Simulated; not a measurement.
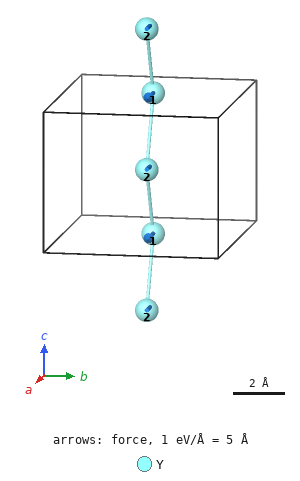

Starting geometry of a wire of composition Y with the computed forces as blue arrows. A ball-and-stick model of the cell of the calculation, with the vacuum cut short, seen slightly off an axis.

Case: zigzag chain of atoms.

The calculation used an electronic-structure code, DFT PBEsol, scalar-relativistic, plane waves, PAW. Settings: plane-wave cutoff 420 eV; k-point mesh 1 × 1 × 12; occupations gaussian; smearing width 0.05 eV; collinear spin; cell relaxed at fixed a, b, alpha, beta, gamma; force threshold 0.01 eV/Å; at most 45 steps.

What follows when this structure is relaxed?

It isn't relaxed: the largest force vector, on Y atoms, is 0.27 eV/Å. The atoms end up moving mostly along the starting forces (cosine between the two patterns 1.00). The largest moves relative to the structure's centre, 0.051 Å, are those of Y1 and Y2. Along the periodic axis the drawn cell goes c 5.638 → 5.515 Å (−2.2 %). Near-neighbour distances that change, for instance: Y1–Y2 3.152 → 3.051 Å. Among the angles between lasting bonds that change: Y2–Y1–Y2 126.9° → 129.3°. After 4 accepted moves (5 points after the start) the energy has fallen by 35.9 meV per cell of the calculation. Largest force component: 0.27 eV/Å at the start, 0.0061 eV/Å at the end. The SCF was repeated once at an unchanged geometry on a basis and grid sized afresh for the cell, which shifted the energy by less than 0.05 meV per cell of the calculation at most. Cost: 59 s on 2 threads of AMD EPYC 7R43 64-Core Processor (Zen 3), on a shared host, peak memory 0.74 GiB.

Limits of the set-up: the k-point mesh may be coarse for a cell with partly filled bands.
